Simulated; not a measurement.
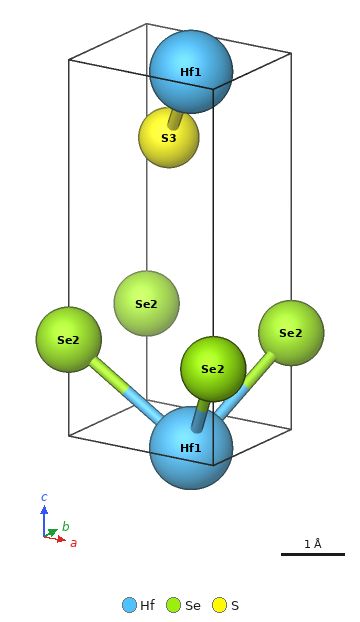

Figure 1. The input geometry (ball-and-stick view of the cell of the calculation, seen slightly off an axis; atoms are numbered from 1 in the order of the input).

# HfSeS: band-structure calculation

The run: band-structure calculation of HfSeS (P3m1, 3 atoms in the cell). Method and program: DFT, r2SCAN, plane waves, PAW, no spin polarisation.

The structure derives from a Materials Project entry. The geometry comes from this level: r2scan-rvv10 (a point of a series of strains). It belongs to a series of runs on one base structure; here: epitaxial_xy strain -2.0%. Figures and captions count atoms from 1; the log counts them from 0 in places.

The input:
```yaml
crystal:
  lattice:
    - [3.6145183659, 0.0, 0.0]
    - [-1.8072591829, 3.1302647273, 0.0]
    - [0.0, 0.0, 6.1106327218]
  atoms:
    - { symbol: Hf, position: [0.6666666667, 0.3333333333, 0.9882997194] }
    - { symbol: Se, position: [0.0, 0.0, 0.2561767178] }
    - { symbol: S, position: [0.3333333333, 0.6666666667, 0.7555235628] }
kpoints:
  mp_grid: { grid: [12, 12, 4] }
  band_path:
    path:
      - [0.0, 0.0, 0.0]
      - [0.5, 0.0, 0.0]
      - [0.3333333333, 0.3333333333, 0.0]
      - [0.0, 0.0, 0.5]
      - [0.5, 0.0, 0.5]
      - [0.3333333333, 0.3333333333, 0.5]
      - [0.0, 0.5, 0.5]
    npoints: 1
hamiltonian:
  xc: r2scan
scf:
  occupations: { method: fixed }
  n_extra_bands: 4
output:
  forces: true
  stress: true
  eigenvalues: true
  write_density: true
  write_potential: true
  elf: true
  volumetric_format: npy
```

Run on 4 threads of Arm Neoverse V1, 24 GiB of memory available, shared host.

Launched with:
```bash
dft run input.yaml --threads 4 --pin off --max-ram 4608MiB --backend cpu --events-out ev --progress --plain --runs-dir out
```

What the program printed:
```
scf.n_extra_bands = 4 over 24 filled bands (N_el = 48.0): the run solves 28 bands
Engine: dft, aarch64-unknown-linux-gnu
Pseudopotentials: kind: paw
Pseudopotential: Hf, paw, valence charge 26, recommended cutoff 500 eV (meta_gga), Hf.paw
Pseudopotential: Se, paw, valence charge 16, recommended cutoff 500 eV (meta_gga), Se.paw
Pseudopotential: S, paw, valence charge 6, recommended cutoff 500 eV (meta_gga), S.paw
Functional definition: r2SCAN
  parameter k0 = 0.174
  parameter k1 = 0.065
  parameter a1 = 4.9479
  exchange = r2scan_x(k0 = k0, k1 = k1, a1 = a1)
  correlation = r2scan_c
Crystal: 3 atoms, lattice volume = 69.138 Å³
Basis set: ecut = 500 eV, 1763 PW (Γ), exchange–correlation on 108×108×180 points (64 copies of the dense FFT grid, shifted against one another)
Bands: 28, of which v1, the nominal top of the filled ones, is band 24 counted from 1 (23 counted from 0)
Symmetry: 6 space group operations
Space group: P3m1 (ITA 156), of the structure as read, at distance tolerance 4.1e-5 Å
k-points: 69 of 576 (time reversal used)
Non-local potential: Hf, projectors of the file, l = 0: 3, l = 1: 2, l = 2: 2, l = 3: 3
Non-local potential: Se, projectors of the file, l = 0: 2, l = 1: 2, l = 2: 3, l = 3: 1
Non-local potential: S, projectors of the file, l = 0: 2, l = 1: 2, l = 2: 2
PAW form: soft (Blöchl's): semilocal exchange-correlation on the pseudo side does not see the compensation charge
PAW frozen core: Hf, regenerated for the run's functional (the file was generated under x = pbe(κ = 0.804, μ = 0.2195149727645171), c = pbe(β = 0.06672455060314922))
PAW frozen core: Se, regenerated for the run's functional (the file was generated under x = pbe(κ = 0.804, μ = 0.2195149727645171), c = pbe(β = 0.06672455060314922))
PAW frozen core: S, regenerated for the run's functional (the file was generated under x = pbe(κ = 0.804, μ = 0.2195149727645171), c = pbe(β = 0.06672455060314922))
PAW one-centre angular grid: Hf, 974 points (default); XC on 160 Gauss nodes
PAW one-centre angular grid: Se, 590 points (default); XC on 160 Gauss nodes
PAW one-centre angular grid: S, 302 points (default); XC on 160 Gauss nodes
Initial density: superposition of atomic densities (neutral atoms: chi_scale 0, normalization atom), corrected by the library's trained network
Initial wavefunctions: pseudopotential atomic-orbital guess
Functional: x = r2scan, c = r2scan; τ floored in thin density (d = 2e-4 eV/Å³)
SCF iter   1: F=—  HF=-22121.968775 eV  |F-HF|=—  |Δ(HF+E_count)|=         —  Δρ=7.37e-3  dr2=6.61e-2  dr2_τ=5.52e-2  ethr=1.77e-3  ⟨swp⟩=5.0  Hψ=6601  notcnv=0  defer=130
preconditioner: auto → Resta (q_TF=auto, 2.567 Å⁻¹)  ε∞=4.9  [insulator: Δε(μ)=0.774 eV  Ē_g=12.386 eV  n_scr=22 (ndim 8)  ℏωp=24.5 eV  f_vac=0.093  ε∞_Penn≈4.9]
SCF iter   2: F=—  HF=-22121.978395 eV  |F-HF|=—  |Δ(HF+E_count)|=   9.62e-3  Δρ=3.63e-3  dr2=1.60e-2  dr2_τ=1.09e-3  ethr=1.38e-4  ⟨swp⟩=2.0  Hψ=4280  notcnv=0  defer=136
SCF iter   3: F=—  HF=-22121.977734 eV  |F-HF|=—  |Δ(HF+E_count)|=   6.61e-4  Δρ=2.07e-3  dr2=2.50e-3  dr2_τ=3.23e-4  ethr=3.34e-5  ⟨swp⟩=2.0  Hψ=2974  notcnv=0  defer=138
SCF iter   4: F=—  HF=-22121.978073 eV  |F-HF|=—  |Δ(HF+E_count)|=   3.39e-4  Δρ=7.88e-4  dr2=3.35e-4  dr2_τ=1.99e-5  ethr=5.21e-6  ⟨swp⟩=2.0  Hψ=3048  notcnv=0  defer=138
SCF iter   5: F=—  HF=-22121.978163 eV  |F-HF|=—  |Δ(HF+E_count)|=   9.03e-5  Δρ=2.06e-4  dr2=3.18e-5  dr2_τ=1.11e-6  ethr=6.97e-7  ⟨swp⟩=2.0  Hψ=3020  notcnv=0  defer=132
SCF iter   6: F=—  HF=-22121.978163 eV  |F-HF|=—  |Δ(HF+E_count)|=   5.68e-7  Δρ=7.24e-5  dr2=4.09e-6  dr2_τ=2.30e-7  ethr=6.62e-8  ⟨swp⟩=2.0  Hψ=3519  notcnv=0
SCF iter   7: F=—  HF=-22121.978166 eV  |F-HF|=—  |Δ(HF+E_count)|=   2.76e-6  Δρ=1.72e-5  dr2=2.33e-7  dr2_τ=1.98e-8  ethr=8.52e-9  ⟨swp⟩=2.0  Hψ=3588  notcnv=0  defer=2
SCF iter   8: F=-22121.978166 eV  HF=-22121.978166 eV  |F-HF|=3.22e-9  |Δ(HF+E_count)|=   1.07e-7  Δρ=3.73e-6  dr2=1.37e-8  dr2_τ=4.23e-10  ethr=2.08e-10  ⟨swp⟩=10.1  Hψ=14707  notcnv=0
SCF 1 converged in 8 iterations: F = -22121.978166 eV  dr2 = 1.37e-8
  Residual-converged pass: ⟨swp⟩=1.0  Hψ=2211  notcnv=0  max |occ|·‖R‖ = 7.0e-9 eV (tolerance 1.0e-8 eV)  dr2=1.37e-8  dr2_τ=4.23e-10  dr2_onsite=1.99e-8  max |Δocc| = 0.0e0
  greatest PAW one-centre occupation: 1.000 electrons in one spin orbital (limit 2), on the Se atom at site 1 (counted from 0), in its partial waves of l = 2
```

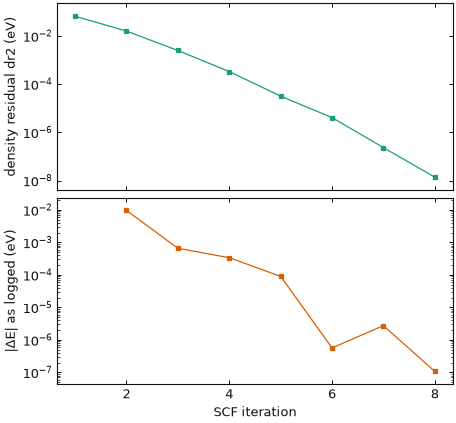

Figure 2. Convergence of the self-consistent field: density residual dr2 and size of the energy change against the SCF iteration. The residual falls at every step.

```
NSCF: frozen V_eff on 7 k-points
SCF converged after 8 iterations
Free energy (F): -22121.978166 eV
Harris-Foulkes:  -22121.978166 eV  (|F-HF|=3.22e-9)
Internal energy: -22121.978166 eV  (E = F + TS)
E sigma→0 (E₀):  -22121.978166 eV
Fermi energy:    10.301475 eV
--- Per-component energies (eV) ---
  E_band       = -564.646154
  E_kinetic    = 648.846386
  E_local      = -10364.788268  (includes V_loc(G=0)·N_el)
  E_nonlocal   = -1815.773395
  E_hartree    = 4905.928357
  E_xc         = -474.553141
  E_vxc        = -494.637092  (∫ρ·V_xc dr)
  E_paw        = -9485.332598  (= ΣΔE_a)
  E_vpaw       = 1626.011639  (= ΣTr[D̂ρ^β])
  E_aug_tail   = -0.000207  (compensation charges beyond the density's cutoff)
  E_vtau       = 23.835248  (kinetic-family band-sum trace: ∫τ·v_τ [+ j·A + Jᵃ·Aᵃ] dr)
  E_ewald      = -5534.752285
  E_core_change = -1.553015  (= ΣΔE_core)
  E_smearing   = -0.000000  (= −TS)
  E_closure    = -0.000000  (closes the sum)
  Σ components = -22121.978166   (vs F -22121.978166, Δ=0.00e0)
--- Forces (eV/Å), atoms counted from 1 ---
  atom   1  Hf    -0.00000000     0.00000000    -0.00100838
  atom   2  Se     0.00000000     0.00000000    -0.03354170
  atom   3  S     -0.00000000     0.00000000     0.03461700
  max |Σ_I F_I| component: 6.69e-5 eV/Å
--- Stress (GPa, compression-positive) ---
        4.612511      -0.000000      -0.000000
       -0.000000       4.612511       0.000000
       -0.000000       0.000000       0.972463
  P = ⅓ Tr σ = 3.3992 GPa (33.992 kbar)
--- Band table (eV; the first three rows and the last of 69) ---
  k-point 0: bands = ["-53.8454", "-37.2223", "-37.2223", "-37.2155", "-37.2124", "-37.2124", "-21.8631", "-21.7645", "-21.7645", "-3.9452", "-2.6360", "-2.2686", "-2.2567", "-2.2567", "-2.2409", "-2.2409", "-2.2376", "-1.9291", "4.8319", "7.2109", "7.2109", "9.9045", "10.3015", "10.3015", "12.1563", "12.1563", "12.5139", "15.5186"]
  k-point 1: bands = ["-53.8454", "-37.2223", "-37.2223", "-37.2155", "-37.2124", "-37.2124", "-21.8632", "-21.7645", "-21.7645", "-3.8382", "-2.7324", "-2.2687", "-2.2567", "-2.2567", "-2.2409", "-2.2409", "-2.2376", "-2.0198", "5.3031", "7.2293", "7.2293", "8.9369", "10.2297", "10.2297", "12.1392", "12.1392", "12.8448", "15.7213"]
  k-point 2: bands = ["-53.8454", "-37.2223", "-37.2223", "-37.2155", "-37.2124", "-37.2124", "-21.8633", "-21.7645", "-21.7645", "-3.6961", "-2.8788", "-2.2688", "-2.2567", "-2.2567", "-2.2408", "-2.2408", "-2.2376", "-2.0913", "6.0182", "7.2481", "7.2481", "7.8882", "10.1598", "10.1598", "12.1218", "12.1218", "13.0072", "15.9403"]
  k-point 68: bands = ["-53.8372", "-37.2224", "-37.2222", "-37.2146", "-37.2117", "-37.2117", "-21.9108", "-21.9051", "-21.8117", "-2.6275", "-2.4223", "-2.2653", "-2.2563", "-2.2497", "-2.2481", "-2.2414", "-2.0529", "-1.9271", "5.9181", "6.0626", "6.2000", "7.5219", "7.9158", "8.0050", "13.0992", "13.3197", "13.4274", "16.3232"]
```

File bands.tsv:
```
# k_distance	band_0	band_1	band_2	band_3	band_4	band_5	band_6	band_7	band_8	band_9	band_10	band_11	band_12	band_13	band_14	band_15	band_16	band_17	band_18	band_19	band_20	band_21	band_22	band_23	band_24	band_25	band_26	band_27
# fermi_ev = 10.301475
# lock_threshold_ev = 1e-6
# [0, 0, 0] at k_distance = 0.000000
# [0.5, 0, 0] at k_distance = 1.003619
# [0.3333333333, 0.3333333333, 0] at k_distance = 1.583058
# [0, 0, 0.5] at k_distance = 2.850859
# [0.5, 0, 0.5] at k_distance = 3.854478
# [0.3333333333, 0.3333333333, 0.5] at k_distance = 4.433918
# [0, 0.5, 0.5] at k_distance = 5.013358
# levels_relative_to = fermi_ev
# free_energy_ev = -22121.978166
# largest_residual_norms_ev = 1.401e-3 9.892e-4 9.970e-4 1.046e-3 1.151e-3 1.241e-3 3.673e-4 2.490e-4 4.175e-4 6.767e-4 7.784e-4 8.967e-4 6.632e-4 7.699e-4 8.136e-4 9.616e-4 1.612e-3 5.262e-4 1.792e-3 1.355e-3 1.321e-3 1.312e-3 1.541e-3 1.508e-3 1.781e-3 1.291e-3 7.254e-4 1.910e-3
0.000000	-64.146900	-47.523825	-47.523825	-47.516943	-47.513850	-47.513850	-32.164606	-32.065969	-32.065969	-14.246690	-12.937482	-12.570037	-12.558153	-12.558153	-12.542340	-12.542340	-12.539084	-12.230612	-5.469538	-3.090543	-3.090543	-0.396985	0.000000	0.000000	1.854859	1.854859	2.212393	5.217109
1.003619	-64.139554	-47.523949	-47.523673	-47.516307	-47.513765	-47.512639	-32.273931	-32.118401	-32.112690	-13.006858	-12.762161	-12.563774	-12.560075	-12.553909	-12.546343	-12.541007	-12.540948	-12.153271	-5.458014	-3.510730	-3.128031	-2.956530	-2.434572	-1.399190	0.913711	4.023320	4.247740	5.747291
1.583058	-64.138634	-47.523917	-47.523684	-47.516103	-47.513195	-47.513187	-32.212308	-32.206576	-32.113152	-12.928385	-12.724066	-12.566752	-12.557779	-12.551286	-12.549634	-12.542883	-12.352949	-12.224763	-4.553561	-4.314631	-3.819943	-2.868972	-2.470948	-2.230271	2.681874	3.374224	3.761430	5.362787
2.850859	-64.146900	-47.523825	-47.523825	-47.516943	-47.513850	-47.513850	-32.164785	-32.065966	-32.065966	-13.997536	-13.180230	-12.570253	-12.558187	-12.558187	-12.542319	-12.542319	-12.539084	-12.392726	-4.283289	-3.053403	-3.053403	-2.413245	-0.141691	-0.141691	1.820322	1.820322	2.705705	5.638814
3.854478	-64.139554	-47.523948	-47.523673	-47.516306	-47.513765	-47.512638	-32.273900	-32.118479	-32.112682	-13.046658	-12.769144	-12.563771	-12.560162	-12.554314	-12.546271	-12.541035	-12.540946	-12.076976	-5.552562	-4.136728	-3.086208	-2.975781	-1.371573	-1.153996	0.704771	4.012156	4.249021	5.476635
4.433918	-64.138636	-47.523918	-47.523684	-47.516103	-47.513196	-47.513188	-32.212285	-32.206558	-32.113223	-12.929002	-12.723789	-12.566732	-12.557804	-12.551152	-12.549562	-12.542892	-12.354344	-12.228544	-4.383378	-4.238827	-4.101501	-2.779584	-2.385646	-2.296519	2.797687	3.018217	3.125918	6.021752
5.013358	-64.139554	-47.523948	-47.523673	-47.516306	-47.513765	-47.512638	-32.273900	-32.118479	-32.112682	-13.046658	-12.769144	-12.563771	-12.560162	-12.554314	-12.546271	-12.541035	-12.540946	-12.076976	-5.552562	-4.136728	-3.086208	-2.975781	-1.371573	-1.153996	0.704771	4.012156	4.249021	5.476635
```

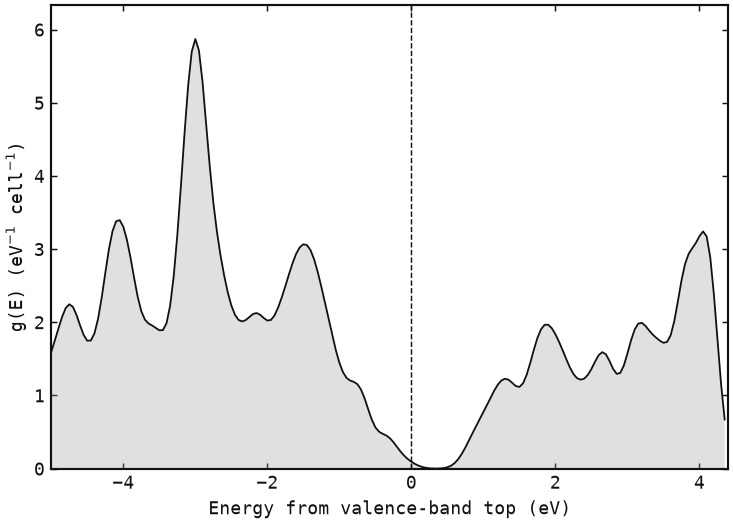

Figure 3. Density of states (the curve is built from the levels of the k mesh with Gaussians 0.3 eV wide, which also blur the band edges), with energies from the valence-band top. There is a gap of 0.70 eV on the k-point mesh. Small ripples come from the finite k-point mesh.

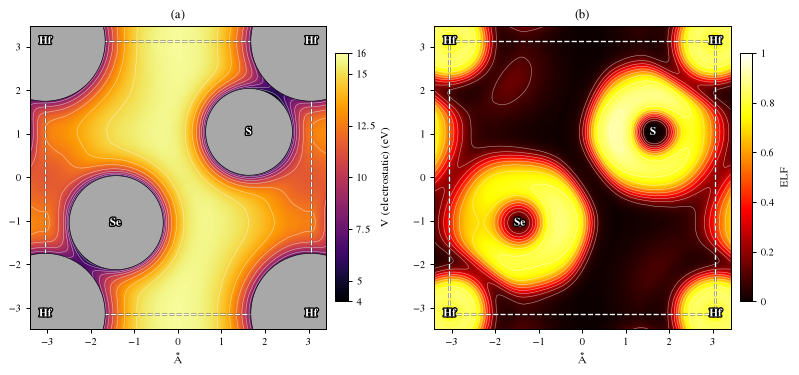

Figure 4. (a) electrostatic potential (local pseudopotential plus Hartree) felt by an electron; (b) ELF on the (110) plane of the conventional cell. Grey discs, where drawn, cover atomic cores. The section cuts through Hf, Se and S sites. Hf–S (2.53 Å): the ELF is about 0.40 at the midpoint. Hf–Se (2.65 Å): the ELF is about 0.50 at the midpoint. The strong features right at Hf lie inside the PAW spheres (semicore, d or f shells) and say nothing about bonding. Outside the cores the potential energy rises away from the atoms and is highest about 2.5 Å from the nearest atoms; outside the discs it spans about 12 eV, and its zero is arbitrary. The plotted fields are those of the smooth pseudo-waves, so they aren't physical inside the PAW spheres.

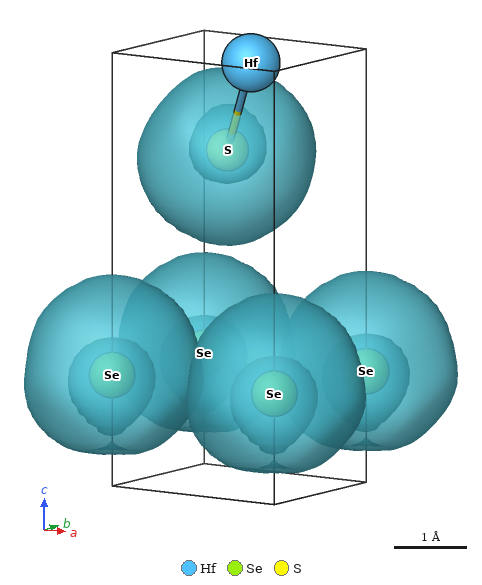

Figure 5. Isosurface of the electron localisation function at 0.7 (cyan), seen at an oblique angle. Core shells and regions of very low density are left out. Sticks mark near contacts. The outline is the cell set on symmetry axes. Profiles from the grid: Hf–S (2.53 Å): the ELF is about 0.40 at the midpoint. Hf–Se (2.65 Å): the ELF is about 0.50 at the midpoint.

Summary:

| quantity | value |
| --- | --- |
| outcome | converged |
| space group (tolerance 0.01 Å) | P3m1 (156) |
| electrons treated | 48 |
| free energy | −22121.9782 eV |
| Fermi energy | 10.301 eV |
| gap on the k-point mesh | 0.70 eV |
| pressure | 3.40 GPa |
| largest force (length of the vector) | 0.035 eV/Å |
| wall time | 11 s (CPU time 41 s) |
| peak memory | 0.58 GiB |

Notes:

Spin–orbit coupling is left out, which matters for Hf.
